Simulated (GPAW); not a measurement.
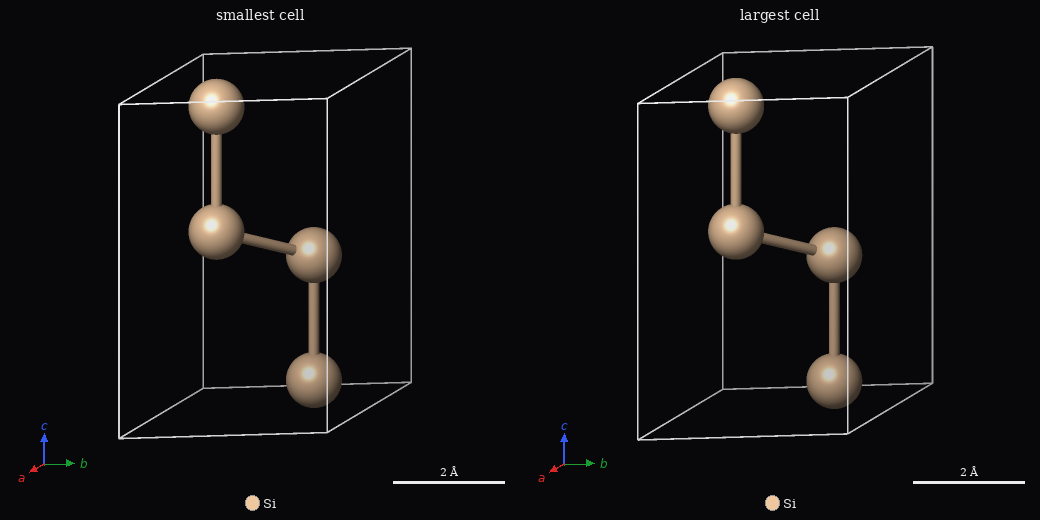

Si, hexagonal diamond (lonsdaleite type), space group P6₃/mmc (No. 194), relaxed (cell and atoms, zero pressure) with five choices of dispersion term on top of PBEsol; the smallest and the largest of the relaxed conventional cells are drawn to one scale (sticks follow a distance rule). The start was a structure listed in the Materials Project. This isn't the form of Si at room conditions, which is diamond.

Alike in all runs: GPAW 26.7.0; functional PBEsol; potentials PAW data sets generated in the run's folder for this functional; cutoff 600 eV; k mesh 7 × 7 × 4 on the run's cell of 4 atoms; occupations fermi-dirac, width 0.05 eV; no spin polarisation; no spin-orbit coupling.

| level | volume (Å³/atom) | a (Å) | c (Å) | gap (eV) |
| --- | --- | --- | --- | --- |
| none | ? | ? | ? | ? |
| D3(BJ) | 19.67 | 3.803 | 6.283 | 0.32 |
| D4 | 19.80 | 3.811 | 6.297 | 0.33 |
| D3(BJ)-ATM | 19.71 | 3.805 | 6.288 | 0.32 |
| D3 | 19.96 | 3.820 | 6.317 | 0.35 |

Fill in the row of none.

Volume 20.10 Å³/atom; a 3.830 Å; c 6.329 Å; gap 0.36 eV. That is the largest volume of all.

Order the levels by the relaxed volume, smallest first.

D3(BJ) (19.67 Å³/atom), D3(BJ)-ATM (19.71 Å³/atom), D4 (19.80 Å³/atom), D3 (19.96 Å³/atom), none (20.10 Å³/atom). Rows within a few tenths of a per cent can't be told apart.

Gaps are the least found among the computed k-points; where the band edges lie elsewhere, the true gap is smaller, at times by an eV.

Caveat: the grids may change between steps; semilocal functionals give gaps below the measured ones; gaps of a few tenths of an eV or less are fragile: at this level of theory the bands may already be inverted off the mesh, while measured gaps, where the compound is known, are often wider than semilocal functionals give.

Run times: 5 timed runs behind this (inputs of 4 atoms) needed 56 to 81 s of wall time each (median 62 s), on one thread of Arm Neoverse V1. Of these: PBEsol cell relaxation, 56 s; PBEsol+D3 cell relaxation, 61 s; PBEsol+D4 cell relaxation, 62 s; PBEsol+D3(BJ) cell relaxation, 81 s. This isn't a like-for-like benchmark. The hosts were shared, so the times are rough.
